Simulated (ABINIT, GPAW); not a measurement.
Misses of the computed band gap against measured values for 6 crystals, in order of the measured value (1.10 to 7.83 eV). Calculated with ABINIT, GPAW for static lattices; spin-orbit coupling is off unless named.

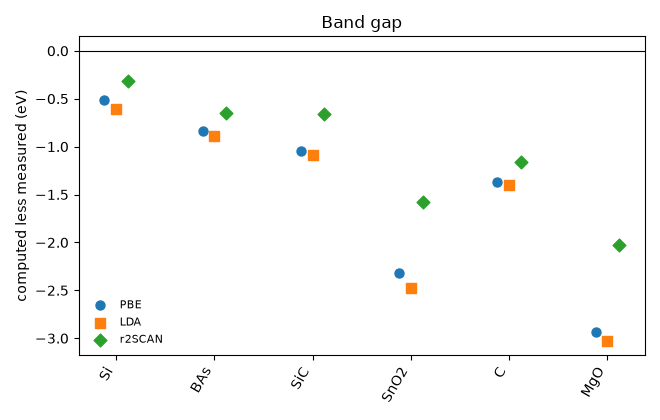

Q: Which level lies closest to the measurements, and where is the worst miss?

A: r2SCAN lies closest. Mean absolute errors: r2SCAN 1.06, PBE 1.51, LDA 1.58 eV; mean signed errors: PBE -1.51, LDA -1.58, r2SCAN -1.06. The worst miss is LDA on MgO (-3.03). Measured values as reported or quoted in arxiv:1111.5263; arxiv:1911.04914; arxiv:1902.02958; pmc:7200658, doi:10.1038/s41598-020-64415-4; pmc:6679235, doi:10.3390/ma12142315; arxiv:0908.1581.
